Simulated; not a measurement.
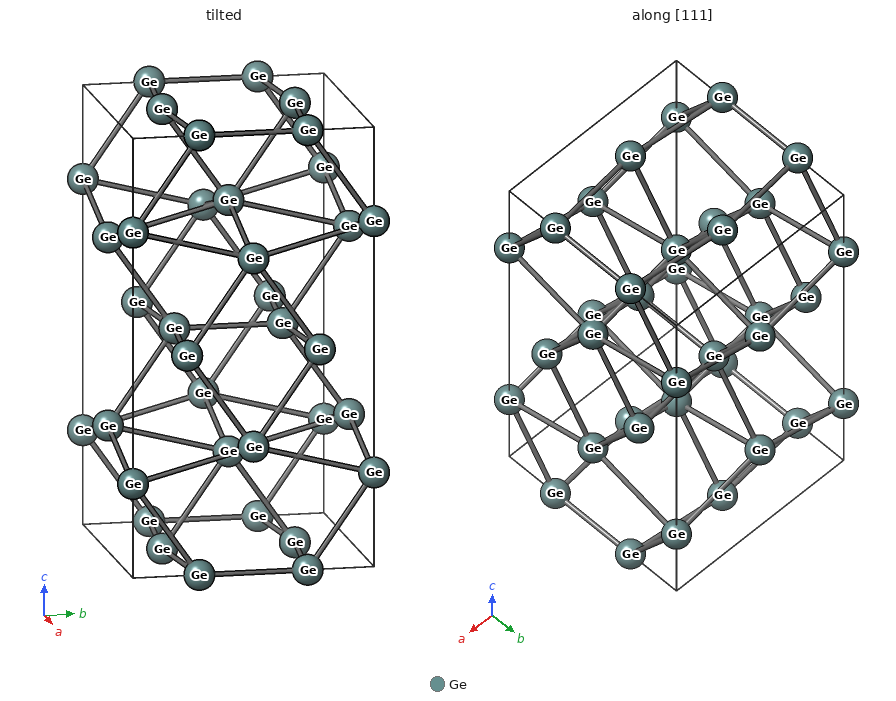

The crystal in a ball-and-stick representation, seen slightly off an axis and along [111]. The edges of the conventional unit cell are marked. Cell: a = 5.313 Å, b = 5.392 Å, c = 9.877 Å, α = 90.00°, β = 90.00°, γ = 90.00°.

Give a description of the structure.

The element is germanium. Its lattice is face-centred orthorhombic, its space group Fmmm (No. 69). The cell holds 16 atoms. Numbers of contacts at bonding distance: Ge 5 to 6 (mean 5.5).

Its origin is a structure listed in the Materials Project. The cell was then strained or its atoms displaced on purpose. It was the input of a calculation with the program.

At this level of theory the cell isn't at rest (compressed, at 9 GPa), so its distances can differ from those at equilibrium, the more so the softer the solid.

The PBE single point behind this (4 atoms in its input) took 19 s on one thread (processor not recorded). Command: `dft run input.yaml --threads 1 --pin off --max-ram 1331MiB --backend cpu --events-out ev --progress --plain --runs-dir out`. The program was a development build.
